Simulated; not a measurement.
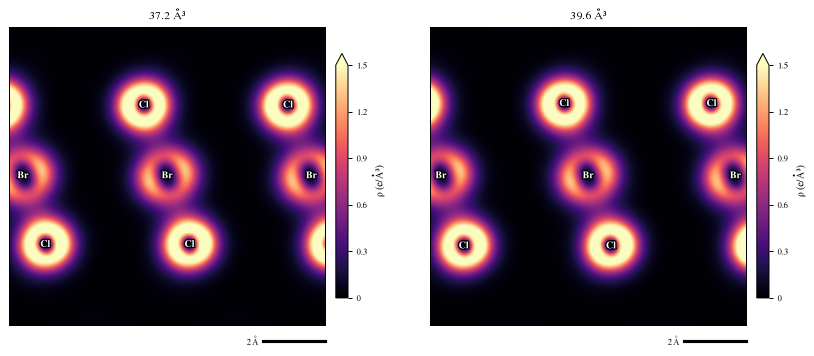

BrCl. The valence charge density (pseudo) of cells scaled evenly to different volumes (given per atom above each panel), on the (101) plane of each (indices in the axes of the cell below), at one length scale and on one colour scale.

A structure from a database of computed crystals, not necessarily the ambient phase.

Method: Kohn-Sham DFT of a periodic cell, PBE, built-in PAW.

Core electrons are frozen (PAW), and the valence fields are smoothed inside the atomic spheres.

The largest cell:

```
Br Cl
1.0
     4.02554   -2.51507    0.00000
     4.02554    2.51507    0.00000
     0.00000    0.00000    7.82112
Br Cl
2 2
Direct
  0.99386 0.00614 0.12652
  0.00614 0.99386 0.62652
  0.28251 0.71749 0.87348
  0.71749 0.28251 0.37348
```

| volume (Å³/atom) | Br–Cl contact in the plane (Å) | ρ at its midpoint (e/Å³) | pressure (GPa) | gap on the mesh (eV) | 
| --- | --- | --- | --- | --- |
| 37.22 | 2.331 | 0.602 | 1.6 | 1.98 | 
| 38.80 | 2.364 | ? | ? | ? | 
| 39.59 | 2.380 | 0.549 | 0.0 | 1.80 | 

> Estimate the missing row, and compare with the calculation.

Over the known rows ln ρ falls by 1.88 per Å of Br–Cl distance (the line through the two), which gives 0.566 e/Å³ at 2.364 Å; the calculation gives 0.566 e/Å³. For the pressure, a straight line in volume between the neighbouring rows gives 0.5 GPa; the calculation gives 0.4. For the gap on the mesh, a straight line in volume between the neighbouring rows gives 1.86 eV; the calculation gives 1.86.

Timing: 3 timed runs behind this (PBE single point; inputs of 4 atoms) needed 4.9 to 5.1 s of wall time each, on 2 threads of Arm Neoverse V2. Launch command: `dft run input.yaml --threads 2 --pin off --max-ram 5120MiB --backend cpu --events-out ev --progress --plain --runs-dir out`. The hosts were shared with other jobs. The program was a development build.
